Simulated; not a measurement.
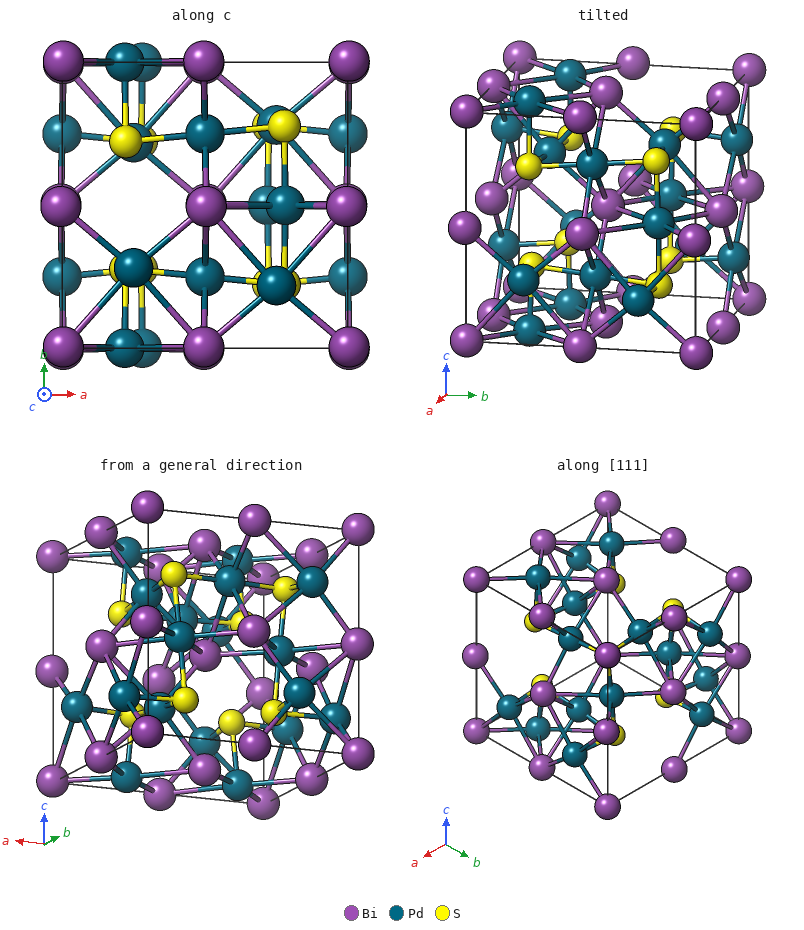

Structure drawing (ball-and-stick), viewed along the c axis, slightly off an axis, from a general direction and along [111]. The conventional unit cell is drawn as a box.

Cell: a = 8.39 Å, b = 8.39 Å, c = 8.39 Å, α = 90.00°, β = 90.00°, γ = 90.00°.

Question: Find the formula by counting the atoms in the cell.

Answer: Bi$_{2}$Pd$_{3}$S$_{2}$. The cell holds 8 Bi, 12 Pd, 8 S, counting shared atoms by their share.

Question: State the lattice type.

Answer: Body-centred cubic.

Question: What lies around Bi?

Answer: Each Bi has six Pd at about 2.8 to 3.1 Å.

Question: To which atoms is each Pd bonded?

Answer: Four Bi and two S in a distorted octahedral arrangement (about 2.8 to 3.1 Å to Bi, 2.3 Å to S).

Question: How far does the bonding extend?

Answer: The bonds build a three-dimensional framework.

The structure comes from a structure listed in the Materials Project. Earlier steps of the study may have refined or changed the cell and positions. The program was used for an electronic-structure calculation on it.

Timing: the run behind this (14 atoms in its input) took 2.6 min of wall time on one thread of Arm Neoverse N1. Launch command: `dft run input.yaml --threads 1 --pin off --max-ram 2560MiB --backend cpu --events-out ev --progress --plain --runs-dir out`. The host was shared with other jobs. The program was a development build.
